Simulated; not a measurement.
# Energy of W along a shift of atoms along one path

System: W (8 atoms in the cell).
Method: DFT PBEsol, scalar-relativistic, plane waves, PAW, no spin polarisation.

The 6 runs differ only in the geometry, by a shift of atoms along one path in a fixed cell. The shift s is measured from run 4: W5 moves along the Cartesian direction (−1.00, 0.00, 0.00), and W1, W2, W3, W4, W6, W7 and W8 with it in fixed proportion. The structure derives from an entry of the Crystallography Open Database.

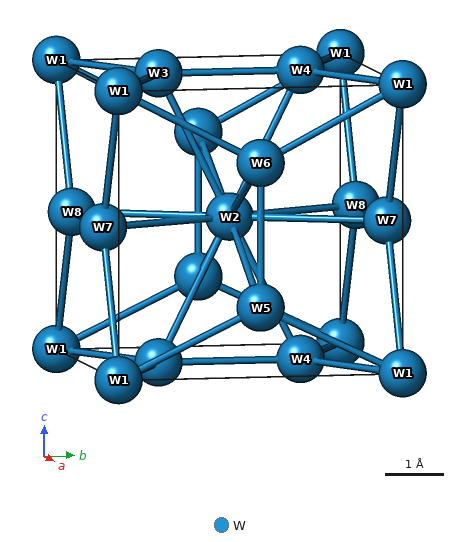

Figure 1. The structure of run 4 (ball-and-stick view of the cell of the calculation, set on other vectors, seen slightly off an axis; atoms are numbered from 1 in the order of the input). An atom can appear more than once, as a periodic image.

### Input of run 4
```yaml
crystal:
  lattice:
    - [5.0320434148, 0.0, 0.0]
    - [0.0, 5.0320434148, 0.0]
    - [0.0, 0.0, 5.0320434148]
  atoms:
    - { symbol: W, position: [0.0019173723, 0.0, 0.0] }
    - { symbol: W, position: [0.5019173723, 0.5, 0.5] }
    - { symbol: W, position: [0.0035126584, 0.5, 0.25] }
    - { symbol: W, position: [0.0035126584, 0.5, 0.75] }
    - { symbol: W, position: [0.2410573109, 0.0, 0.5] }
    - { symbol: W, position: [0.7410573109, 0.0, 0.5] }
    - { symbol: W, position: [0.5035126584, 0.75, 0.0] }
    - { symbol: W, position: [0.5035126584, 0.25, 0.0] }
basis:
  ecutwfc: 420
kpoints:
  mp_grid: { grid: [8, 8, 8] }
hamiltonian:
  xc: pbesol
scf:
  occupations: { method: gaussian, width: 0.15 }
output:
  forces: true
  stress: true
  eigenvalues: true
```

Command:
```bash
dft run input.yaml --threads 2 --pin off --max-ram 5120MiB --backend cpu --events-out ev --progress --plain --runs-dir out
```

Run 3 differs from it as follows:
```diff
-    - { symbol: W, position: [0.0019173723, 0.0, 0.0] }
-    - { symbol: W, position: [0.5019173723, 0.5, 0.5] }
-    - { symbol: W, position: [0.0035126584, 0.5, 0.25] }
-    - { symbol: W, position: [0.0035126584, 0.5, 0.75] }
-    - { symbol: W, position: [0.2410573109, 0.0, 0.5] }
-    - { symbol: W, position: [0.7410573109, 0.0, 0.5] }
-    - { symbol: W, position: [0.5035126584, 0.75, 0.0] }
-    - { symbol: W, position: [0.5035126584, 0.25, 0.0] }
+    - { symbol: W, position: [0.0012782482, 0.0, 0.0] }
+    - { symbol: W, position: [0.5012782482, 0.5, 0.5] }
+    - { symbol: W, position: [0.0023417723, 0.5, 0.25] }
+    - { symbol: W, position: [0.0023417723, 0.5, 0.75] }
+    - { symbol: W, position: [0.2440382072, 0.0, 0.5] }
+    - { symbol: W, position: [0.7440382072, 0.0, 0.5] }
+    - { symbol: W, position: [0.5023417723, 0.75, 0.0] }
+    - { symbol: W, position: [0.5023417723, 0.25, 0.0] }
```

### Results, with one run withheld

```tsv
run	shift s of W5 (Å)	free energy per atom, from the lowest run given (meV)	pressure (GPa)	force along the path (eV/Å)
1	−0.1050	3.92	0.12	1.119
2	−0.0300	0.00	0.00	−0.278
3	−0.0150	?	?	?
4	0.0000	2.09	0.07	−0.836
5	0.0300	6.29	0.19	−1.406
6	0.0600	12.65	0.38	−1.990
```

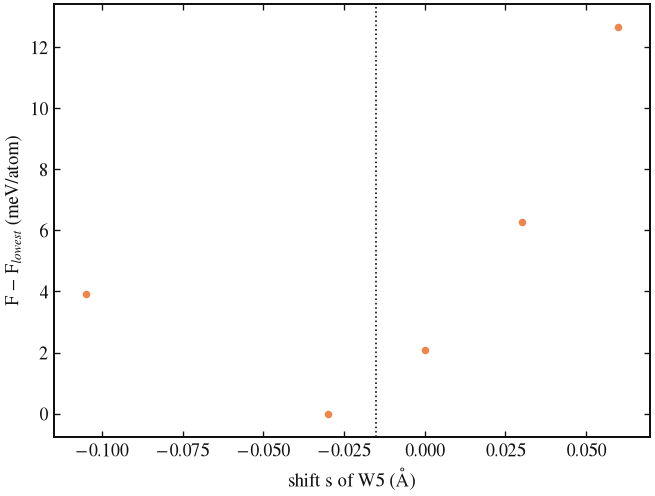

Figure 2. Free energy per atom of the runs given; the dotted line marks run 3.

Estimate the energy of run 3 from the others.

A cubic polynomial in the coordinate, fitted to the 5 runs given, misses them by under 0.01 meV per atom. With x = s + 0.0090, it reads F = 1.2388 + 83.519 x + 1175.6 x² + 153.38 x³ (meV per atom). At run 3 it gives 0.78 meV per atom, and the run itself gives 0.78. The slope of the fit gives a force −dF/ds of −0.555 eV/Å along the path (summed over the atoms that move), and the printed forces give −0.556 eV/Å. The fit has its minimum at s = −0.0448 Å.

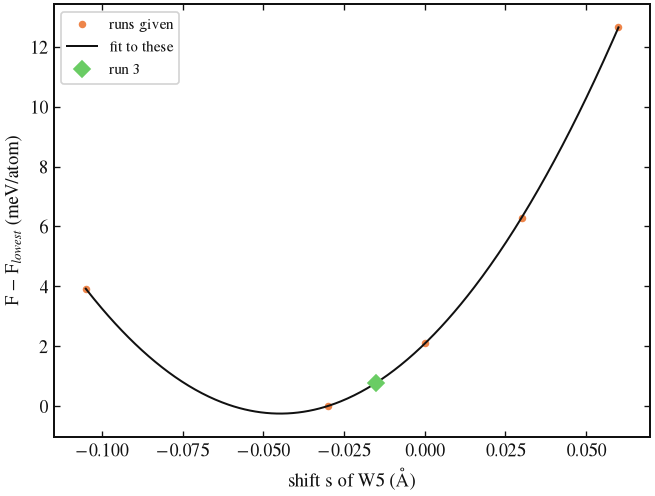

Figure 3. The fit and the withheld run.

### Output, shortened to warnings, some set-up lines, iterations and results (run 3)
```
Basis set: ecut = 420 eV, 2517 PW (Γ), exchange–correlation on 72×72×72 points (8 copies of the dense FFT grid, shifted against one another)
Symmetry: 8 space group operations
k-points: 75 of 512 (time reversal used)
Initial density: superposition of atomic densities (neutral atoms: chi_scale 0, normalization atom), corrected by the library's trained network
[...]
SCF iter   1: F=—  HF=-82051.796198 eV  |F-HF|=—  |Δ(HF+E_count)|=         —  Δρ=5.10e-3  dr2=2.50e-2  ethr=1.77e-3  ⟨swp⟩=4.3  Hψ=18921  notcnv=0
SCF iter   2: F=—  HF=-82051.791004 eV  |F-HF|=—  |Δ(HF+E_count)|=   5.19e-3  Δρ=2.79e-3  dr2=4.89e-3  ethr=2.24e-5  ⟨swp⟩=1.4  Hψ=5969  notcnv=0
SCF iter   3: F=—  HF=-82051.789739 eV  |F-HF|=—  |Δ(HF+E_count)|=   1.27e-3  Δρ=7.69e-4  dr2=7.34e-4  ethr=4.36e-6  ⟨swp⟩=2.1  Hψ=6219  notcnv=0
SCF iter   4: F=—  HF=-82051.789594 eV  |F-HF|=—  |Δ(HF+E_count)|=   1.45e-4  Δρ=1.05e-4  dr2=5.55e-6  ethr=6.56e-7  ⟨swp⟩=2.0  Hψ=6516  notcnv=0
SCF iter   5: F=—  HF=-82051.789503 eV  |F-HF|=—  |Δ(HF+E_count)|=   9.07e-5  Δρ=1.46e-5  dr2=3.01e-7  ethr=4.96e-9  ⟨swp⟩=2.0  Hψ=8154  notcnv=0
SCF iter   6: F=-82051.789503 eV  HF=-82051.789503 eV  |F-HF|=4.02e-9  |Δ(HF+E_count)|=   2.55e-8  Δρ=2.04e-6  dr2=5.97e-9  ethr=8.93e-11  ⟨swp⟩=9.7  Hψ=19709  notcnv=0
SCF 1 converged in 6 iterations: F = -82051.789503 eV  dr2 = 5.97e-9
SCF converged after 6 iterations
Free energy (F): -82051.789503 eV
Harris-Foulkes:  -82051.789503 eV  (|F-HF|=4.02e-9)
Internal energy: -82051.765346 eV  (E = F + TS)
E sigma→0 (E₀):  -82051.777424 eV
Entropy (-TS):   -0.024157 eV (-3.020 meV/atom)
Fermi energy:    22.096308 eV
--- Per-component energies (eV) ---
  E_band       = -682.774175
  E_kinetic    = 3603.068345
  E_local      = -4897.691381  (includes V_loc(G=0)·N_el)
  E_nonlocal   = 25.537345
  E_hartree    = 1756.523169
  E_xc         = -2122.179291
  E_vxc        = -1909.601219  (∫ρ·V_xc dr)
  E_paw        = -67488.733101  (= ΣΔE_a)
  E_vpaw       = -1017.132995  (= ΣTr[D̂ρ^β])
  E_aug_tail   = -0.000536  (compensation charges beyond the density's cutoff)
  E_ewald      = -12930.064234
  E_core_change = 1.774337  (= ΣΔE_core)
  E_smearing   = -0.024157  (= −TS)
  E_closure    = 0.000000  (closes the sum)
  Σ components = -82051.789503   (vs F -82051.789503, Δ=0.00e0)
--- Forces (eV/Å), atoms counted from 1 ---
  atom   1  W     -0.04407161    -0.00000000     0.00000000
  atom   2  W     -0.04407161     0.00000000     0.00000000
  atom   3  W     -0.08058932     0.00000000    -0.00022379
  atom   4  W     -0.08058932     0.00000000     0.00022379
  atom   5  W      0.20524887     0.00000000     0.00000000
  atom   6  W      0.20524887    -0.00000000     0.00000000
  atom   7  W     -0.08058932    -0.00022379     0.00000000
  atom   8  W     -0.08058932     0.00022379     0.00000000
  max |Σ_I F_I| component: 2.78e-6 eV/Å
--- Stress (GPa, compression-positive) ---
        0.039375      -0.000000       0.000000
       -0.000000       0.021792       0.000000
        0.000000       0.000000       0.021792
  P = ⅓ Tr σ = 0.0277 GPa (0.277 kbar)
```

Notes: Spin–orbit coupling is left out, which matters for W.

Cost: 6 timed runs behind this (PBEsol single point; inputs of 8 atoms) took 22 s of wall time each, on 2 threads of Arm Neoverse V2. The hosts were shared with other jobs. The program was a development build.
